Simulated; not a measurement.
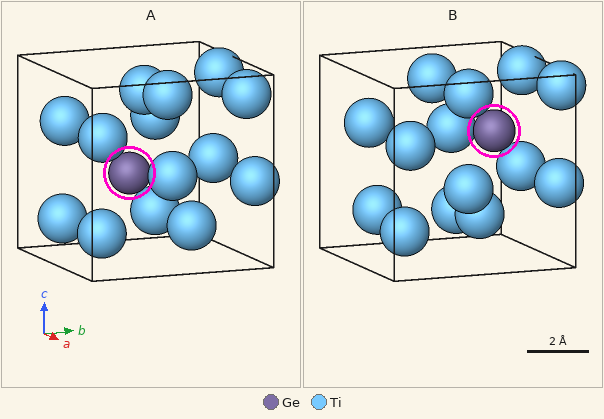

The two relaxed end points of a path for a defect cell of composition Ti$_{14}$Ge (15 atoms in the cell). A spheres-only model of the simulation cell (origin moved), seen slightly off an axis. The moving atom is ringed, with any periodic copies.

All numbers below come from DFT PBE, scalar-relativistic, plane waves, PAW.

The input:
```yaml
crystal:
  lattice:
    - [6.511011052, 0.0, 0.0]
    - [0.0, 6.511011052, 0.0]
    - [0.0, 0.0, 6.511011052]
  atoms:
    - { symbol: Ge, position: [0.0027149221, 0.0027149221, 0.0027149221] }
    - { symbol: Ti, position: [0.4405031541, 0.0596267122, 0.0596267122] }
    - { symbol: Ti, position: [0.0596267122, 0.4405031541, 0.0596267122] }
    - { symbol: Ti, position: [0.0596267122, 0.0596267122, 0.4405031541] }
    - { symbol: Ti, position: [0.4924025577, 0.4924025577, 0.0111864644] }
    - { symbol: Ti, position: [0.4924025577, 0.0111864644, 0.4924025577] }
    - { symbol: Ti, position: [0.7553033353, 0.2451963372, 0.2451963372] }
    - { symbol: Ti, position: [0.0111864644, 0.4924025577, 0.4924025577] }
    - { symbol: Ti, position: [0.2451963372, 0.7553033353, 0.2451963372] }
    - { symbol: Ti, position: [0.2451963372, 0.2451963372, 0.7553033353] }
    - { symbol: Ti, position: [0.4594327698, 0.4594327698, 0.4594327698] }
    - { symbol: Ti, position: [0.7491816001, 0.7491816001, 0.2475503274] }
    - { symbol: Ti, position: [0.7491816001, 0.2475503274, 0.7491816001] }
    - { symbol: Ti, position: [0.2475503274, 0.7491816001, 0.7491816001] }
    - { symbol: Ti, position: [0.7404946123, 0.7404946123, 0.7404946123] }
basis:
  ecutwfc: 420
  xc_grid: 2
kpoints:
  mp_grid: { grid: [4, 4, 4], shift: [0.5, 0.5, 0.5] }
hamiltonian:
  xc: pbe
scf:
  occupations: { method: gaussian, width: 0.1 }
output:
  forces: true
neb:
  images: 5
  f_tol: 0.05
  max_iterations: 70
  order_check: false
  final_atoms:
    - { symbol: Ge, position: [0.2472848548, 0.2472848548, 0.2472848548] }
    - { symbol: Ti, position: [0.4946966916, 0.0048036217, 0.0048036217] }
    - { symbol: Ti, position: [0.0048036217, 0.4946966916, 0.0048036217] }
    - { symbol: Ti, position: [0.0048036217, 0.0048036217, 0.4946966916] }
    - { symbol: Ti, position: [0.5008184304, 0.5008184304, 0.0024502582] }
    - { symbol: Ti, position: [0.5008184304, 0.0024502582, 0.5008184304] }
    - { symbol: Ti, position: [0.8094968549, 0.1903731871, 0.1903731871] }
    - { symbol: Ti, position: [0.0024502582, 0.5008184304, 0.5008184304] }
    - { symbol: Ti, position: [0.1903731871, 0.8094968549, 0.1903731871] }
    - { symbol: Ti, position: [0.1903731871, 0.1903731871, 0.8094968549] }
    - { symbol: Ti, position: [0.5095052335, 0.5095052335, 0.5095052335] }
    - { symbol: Ti, position: [0.7575973836, 0.7575973836, 0.2388137366] }
    - { symbol: Ti, position: [0.7575973836, 0.2388137366, 0.7575973836] }
    - { symbol: Ti, position: [0.2388137366, 0.7575973836, 0.7575973836] }
    - { symbol: Ti, position: [0.7905671249, 0.7905671249, 0.7905671249] }
```

Run as
```bash
dft run input.yaml --threads 4 --pin off --max-ram 8192MiB --backend cpu --events-out ev --progress --plain --runs-dir out
```

Predict the minimum-energy path and its barrier.

The barrier is about 1.51 eV in both directions, with image 3 at the top; the ends have the same energy. The Ge atom travels furthest, 2.76 Å from end to end, along [1 1 1], on a straight line. At the highest image its nearest neighbour (Ti) is 2.60 Å away, against 2.75 Å at the start, and the surrounding atoms stand up to 0.24 Å off the mean of their end positions. The band converged in 6 iterations, with a climbing image at the top.

Energies of the converged images:

| image | path (Å) | E (eV) |
| --- | --- | --- |
| 0 | 0.00 | 0.000 |
| 1 | 0.62 | 0.333 |
| 2 | 1.24 | 1.156 |
| 3 | 1.85 | 1.507 |
| 4 | 2.47 | 1.156 |
| 5 | 3.09 | 0.333 |
| 6 | 3.71 | 0.000 |

The geometry at the top of the path:

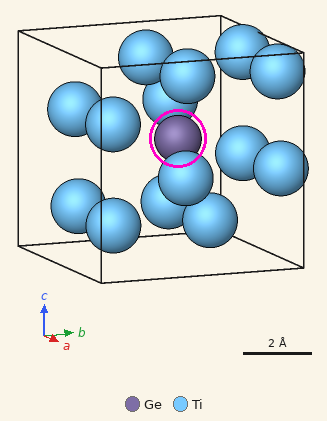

Limits of the set-up: the periodic images lie only 6.5 Å apart, so the values are limited by the cell's size.

The run took 14 min on 4 threads of Intel(R) Xeon(R) Platinum 8488C (Sapphire Rapids) (shared host), peak memory 4.1 GiB.
